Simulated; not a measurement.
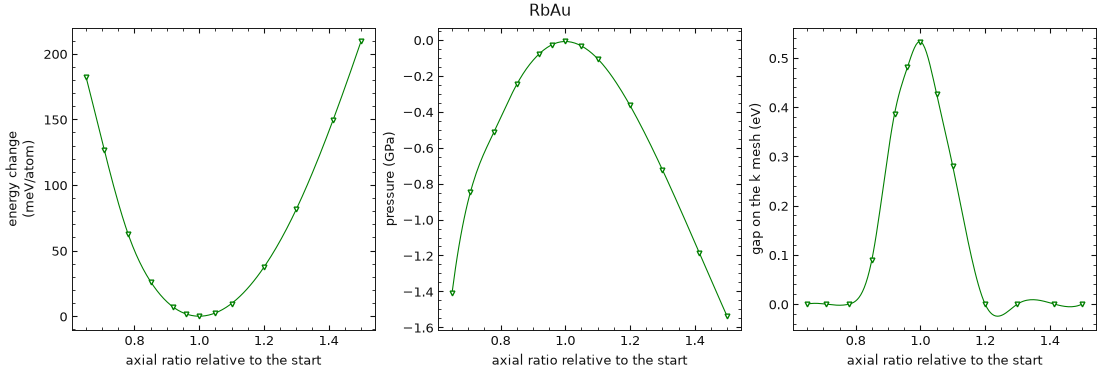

The plot gives the computed energy change, pressure and gap on the k mesh against relative axial ratio for RbAu, space group Pm-3m (No. 221).

Structure:
```xyz
2
Lattice="4.0980 0.0000 0.0000 0.0000 4.0980 0.0000 0.0000 0.0000 4.0980" Properties=species:S:1:pos:R:3 pbc="T T T"
Rb    2.0490    2.0490    2.0490
Au    0.0000    0.0000    0.0000
```

Calculation: deformation of a crystal at fixed volume, lengths along the axis scaled against those across it, fractional coordinates fixed, by plane-wave density functional theory with PAW datasets, free energies less that of the undisturbed cell, pressure positive in compression; scalar-relativistic. Level: r2SCAN, no spin polarisation.

```
       setting                              value
   wave cutoff                             500 eV
        k mesh                           10×10×10
   occupations                           Gaussian
smearing width                            0.05 eV
       k shift             (0, 0, 0) (mesh steps)
         start                           as given
          path                         tetragonal
axis direction  (0, 0, 1) (Cartesian unit vector)
```

### Where does the curve of the energy change have its lowest point?

The lowest computed point is at relative axial ratio 1.000 (0 meV/atom).

### What does the pressure do across the range?

It goes from −1.409 GPa at relative axial ratio 0.650 to −1.538 GPa at 1.500, not monotonically, with a high of −0.009 GPa at 1.000.

Note: gap closes along the scan on a mesh chosen for the insulator; reference crystal is not relaxed.

The computed values:

```csv
axial ratio relative to the start,energy change (meV/atom),pressure (GPa),gap on the k mesh (eV)
0.650,183,-1.409,0.000
0.707,126,-0.846,0.000
0.780,63,-0.512,0.000
0.850,26,-0.248,0.090
0.920,7,-0.077,0.386
0.960,2,-0.026,0.481
1.000,0,-0.009,0.533
1.050,2,-0.034,0.427
1.100,10,-0.105,0.280
1.200,37,-0.365,0.000
1.300,81,-0.722,0.000
1.414,150,-1.184,0.000
1.500,209,-1.538,0.000
```

Time and hardware: 12 of the runs behind this (r2SCAN single point; inputs of 2 atoms) needed 17 to 26 s of wall time each (median 20 s), on one thread of Arm Neoverse V2. Launch command: `dft run input.yaml --threads 1 --pin off --max-ram 2560MiB --backend cpu --events-out ev --progress --plain --runs-dir out`. The hosts were shared, so the times are rough. The program was a development build.
